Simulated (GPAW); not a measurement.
System: Nb3In, space group Pm-3n, 8 atoms in the cell.

Space group Pm-3n (No. 223). a = 5.303 Å, b = 5.303 Å, c = 5.303 Å, α = 90.00°, β = 90.00°, γ = 90.00°
```tsv
atom	site	symmetry	x	y	z
In	2a	m-3.	0.5000	0.5000	0.5000
Nb	6c	-4m.2	0.0000	0.5000	0.2500
```

GPAW 26.7.0; PBEsol, PAW data sets generated in the run's folder for this functional, spin-orbit coupling, no magnetisation, 5×5×5 k mesh, 600 eV cutoff, Fermi-Dirac smearing of 0.05 eV.

What will the band structure look like? The path is Γ–X–M–Γ–R–X|M–R.

A metal: 12 spinor bands cross the Fermi level along this path (the two partners of a degenerate pair count as two). Bands cross the Fermi level on every line of the path. At R the nearest levels lie 1.25 eV below and 0.23 eV above the Fermi level.

Spin-orbit coupling was added after a scalar SCF, so levels and gaps hold it while energy, forces, pressure and moments don't. This program's spin-orbit splittings come out too wide for heavy elements. The cell is at −4 GPa in this functional.

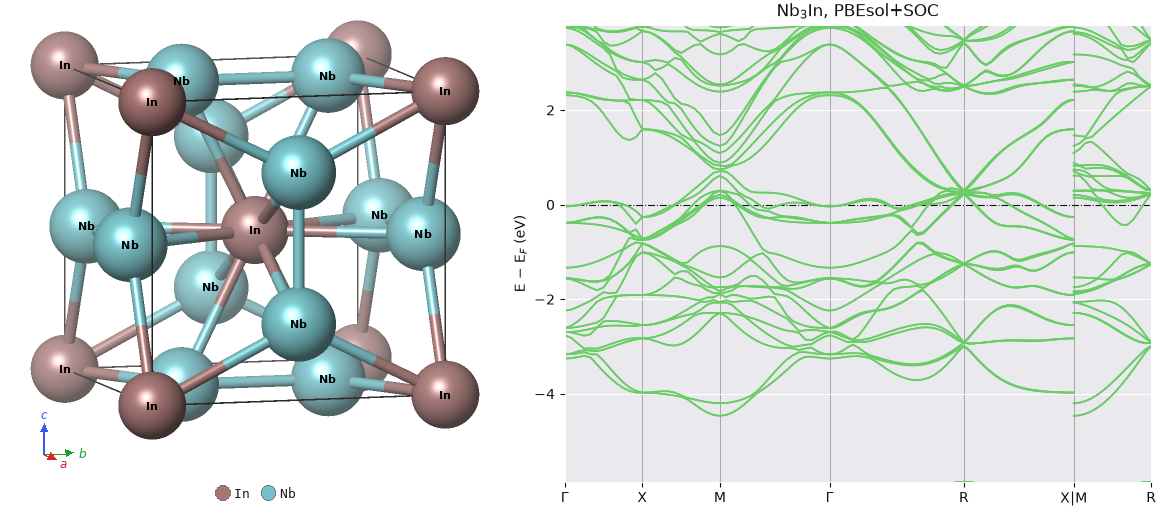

Band structure, beside the structure. Energies are counted from the Fermi level.

The PBEsol band structure behind this (8 atoms in its input) took 6 min (wall time) on one thread of AMD EPYC 9R45 (Zen 5). The host was shared with other jobs.
